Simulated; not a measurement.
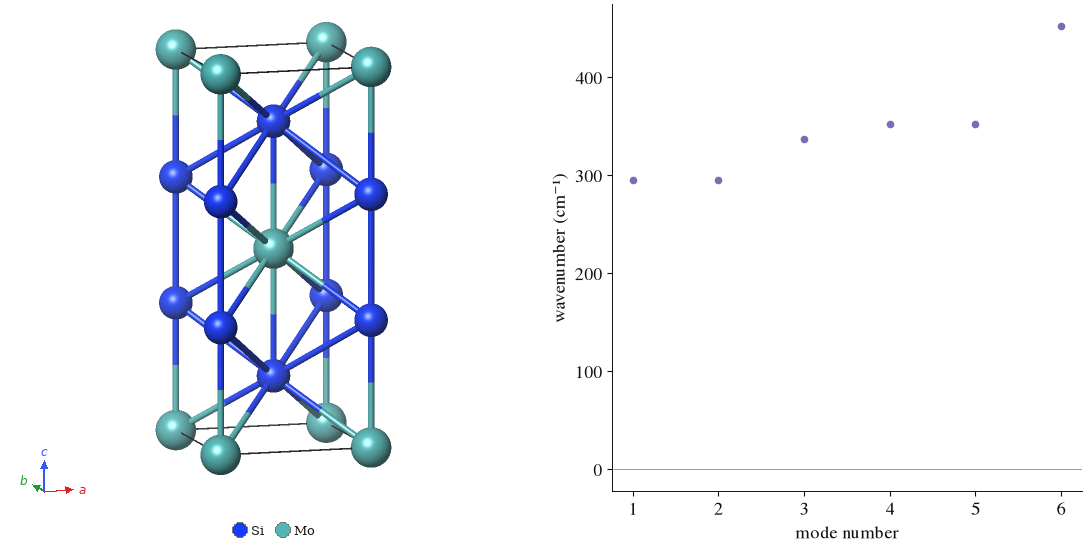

Figure. Zone-centre optical phonon frequencies (the three acoustic modes are left out) for Si₂Mo, space group I4/mmm (No. 139). The conventional cell is drawn beside the plot.

No frequency is imaginary, so the structure is stable to these displacements (zone-boundary modes weren't tested here). The highest mode lies at 452.5 cm⁻¹. The optical modes lie at 295.0 (×2), 337.1, 352.0 (×2), 452.5 cm⁻¹.

Computed with an electronic-structure code: harmonic phonon frequencies at the zone centre with atoms at rest in the given cell, without the long-range term of polar modes, the three translations left out, imaginary frequencies are negative; plane waves with PAW datasets, Γ-centred k mesh. Level: PBEsol, no spin polarisation.

- wave cutoff: 420 eV
- k mesh: 18×18×18
- occupations: Fermi–Dirac
- smearing width: 0.15 eV
- pressure: 7 GPa
- phonon method: linear response

The given structure:
```xyz
3
Lattice="-1.5780 1.5780 3.8787 1.5780 -1.5780 3.8787 1.5780 1.5780 -3.8787" Properties=species:S:1:pos:R:3 pbc="T T T"
Si    0.0000    0.0000    2.5954
Si    0.0000    0.0000    5.1621
Mo    0.0000    0.0000    0.0000
```

Caveats: metal sensitive to the k mesh.

Cost: the PBEsol phonon run behind this took 3.3 min of wall time on one thread of Arm Neoverse V2, with a peak memory of 1.7 GiB. The command was `dft run input.yaml --threads 1 --pin off --max-ram 3072MiB --backend cpu --events-out ev --progress --plain --runs-dir out`. The host was shared, so the time is rough. The program was a development build.
